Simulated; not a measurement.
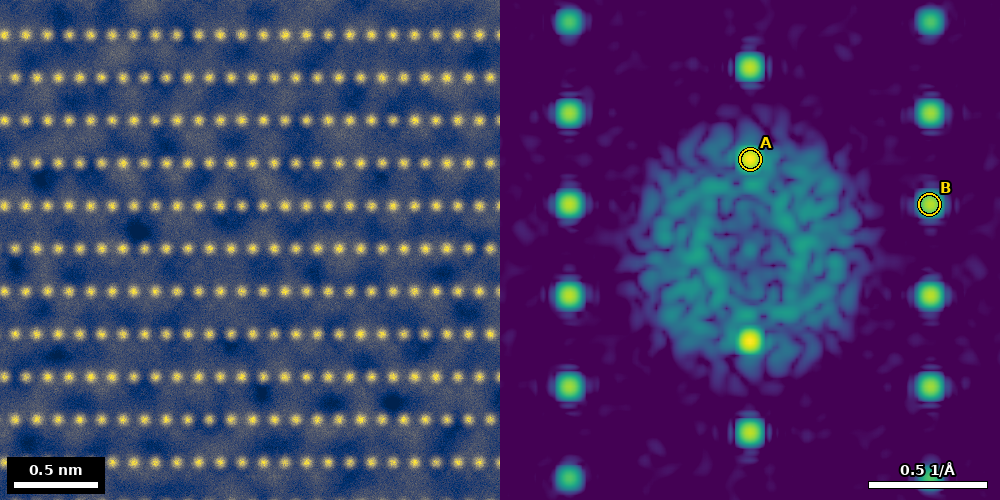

Z-contrast image of a crystal. Simulated incoherent Z contrast: every atom adds Z^1.6 spread by a probe of 0.52 Å full width; channelling and multiple scattering are left out. The probe carries 25 % of its weight in a tail 2.5 times as wide. The display is stretched by a gamma of 0.8; percentages refer to the linear signal. Shot noise and the speckle of an amorphous layer were added.

The right panel is the modulus of the image's Fourier transform on a logarithmic scale.

**Which lattice spacings do the marked spots stand for, and what angle do A and B enclose?**

A: 2.6 Å, B: 1.3 Å; A and B enclose about 76°.

The crystal is NbN (P-6m2, No. 187) along [201]; the spots are (010) and (1 0 -2). Structure: the end point of a relaxation with DFT, PAW plane waves, pbe.

Timing: the run behind this (2 atoms in its input) needed 17 s of wall time on 2 threads of Arm Neoverse V2. The host was shared, so the time is rough. The program was a development build.
